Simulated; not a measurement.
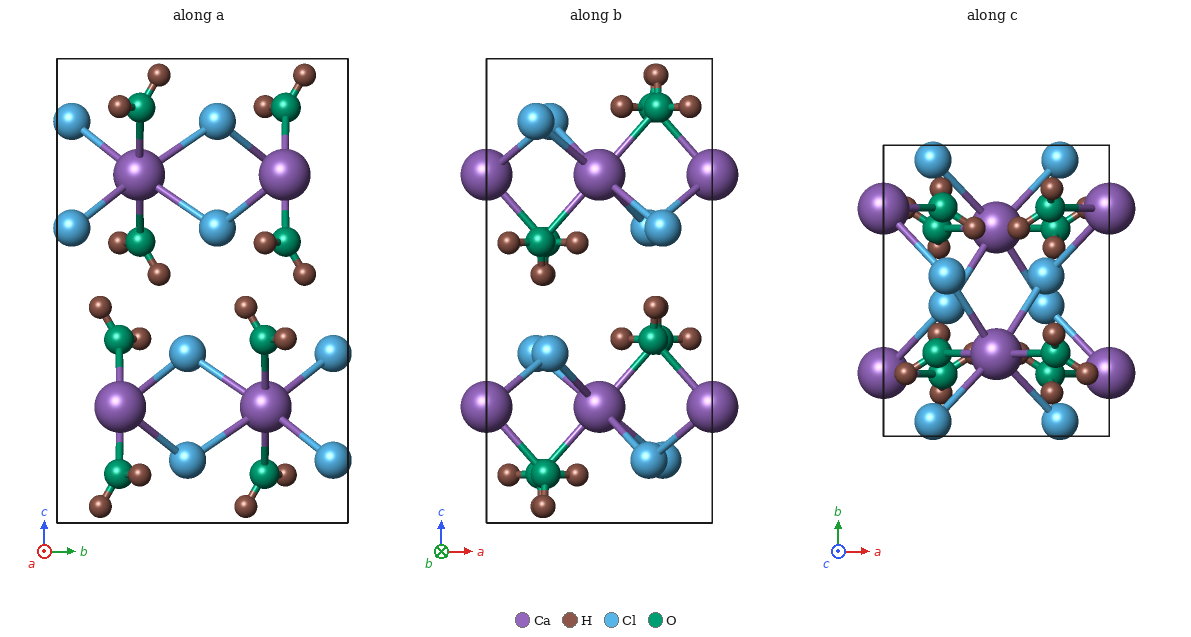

The figure gives a ball-and-stick picture of the atoms, viewed along the a axis, along the b axis and along the c axis. The conventional unit cell is drawn as a box.

Treated as bonds: Ca–Cl up to 3.51 Å, Ca–O up to 2.94 Å, H–O up to 1.27 Å (cut-off distances).

The composition is CaH4Cl2O2.

> What are the neighbours of Ca?

Each Ca has four Cl and two O in a distorted octahedral arrangement.

> How many neighbours does H have, and of what kind?

Each H has one O.

> In how many dimensions do the bonds extend?

The bonds build CaH4Cl2O2 layers parallel to (001).

The initial geometry was a structure listed in the Materials Project. Earlier steps of the study may have refined or changed the cell and positions. A calculation with the program used it as input.

The run behind this (36 atoms in its input) took 2.7 min (wall time) on one thread of Arm Neoverse N1. The host was shared with other jobs. The program was a development build.
